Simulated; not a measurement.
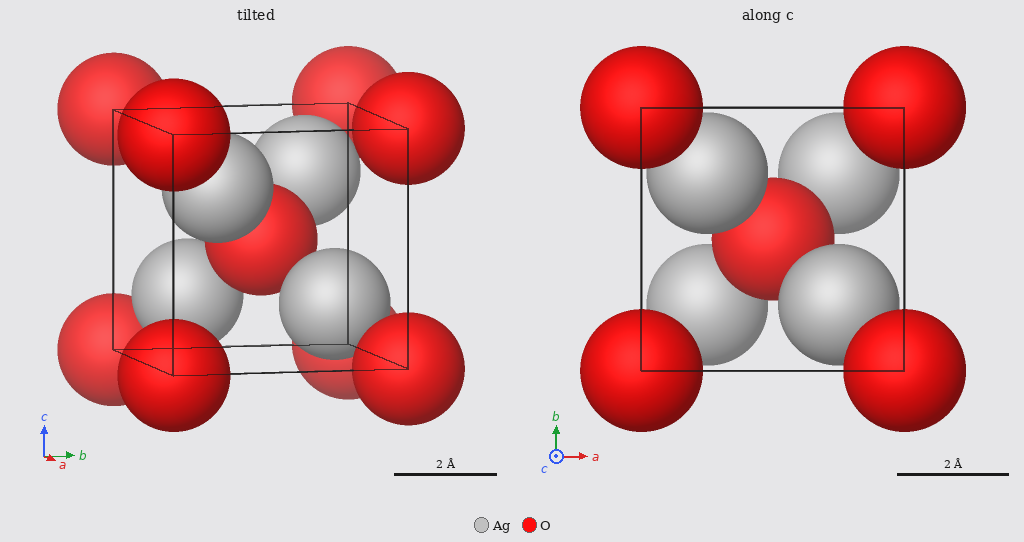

This space-filling model is shown slightly off an axis and along the c axis. The wireframe shows the conventional unit cell.

Ag₂O, cuprite (Cu₂O) type, space group Pn-3m (No. 224), a = 4.756 Å, b = 4.756 Å, c = 4.756 Å, α = 90.00°, β = 90.00°, γ = 90.00°. The model was built from a structure as deposited in the Crystallography Open Database. Earlier steps of the study may have refined or changed the cell and positions. It was the input of a calculation with the program.

This one geometry was computed with an electronic-structure code (DFT, plane waves, PAW) at four levels of theory: PBE with spin-orbit coupling, r2SCAN, HSE06 and PBE0. It was relaxed beforehand with r2SCAN.

Which level gives the highest pressure at this volume, and what does that say about its equilibrium volume?

Highest: PBE with spin-orbit coupling (2.6 GPa), which points to the largest equilibrium volume. Lowest, with the smallest volume: r2SCAN (0.0 GPa). Levels within 0.5 GPa of each other can't be told apart.

How does the band gap change with the level of theory?

PBE with spin-orbit coupling: a gap of 0.14 eV, direct; r2SCAN: a gap of 0.24 eV, direct; HSE06: a gap of 1.14 eV, direct; PBE0: a gap of 1.86 eV, direct.

Collect the results in a table.

| level | cutoff (eV) | k-mesh of the run's cell | gap (eV) | pressure (GPa) |
| --- | --- | --- | --- | --- |
| PBE with spin-orbit coupling | 420 | 6×6×6 | 0.14 | 2.6 |
| r2SCAN | 500 | 6×6×6 | 0.24 | 0.0 |
| HSE06 | 420 | 4×4×4 | 1.14 | 1.7 |
| PBE0 | 420 | 4×4×4 | 1.86 | 1.6 |

Gaps are taken on the k-mesh, the band path or extra points of each run.

Time and hardware: 4 timed runs behind this (inputs of 6 atoms) took 6 to 71 s of wall time each, on 4 threads of Intel Xeon at 2.7 GHz. For example: r2SCAN single point, 6 s; PBE0 single point, 66 s; HSE06 single point, 71 s. Launch command: `dft run input.yaml --threads 4 --pin off --max-ram 7372MiB --backend cpu --events-out ev --progress --plain --runs-dir out`. Each time covers all that its run computed. The hosts were shared, so the times are rough. The program was a development build.
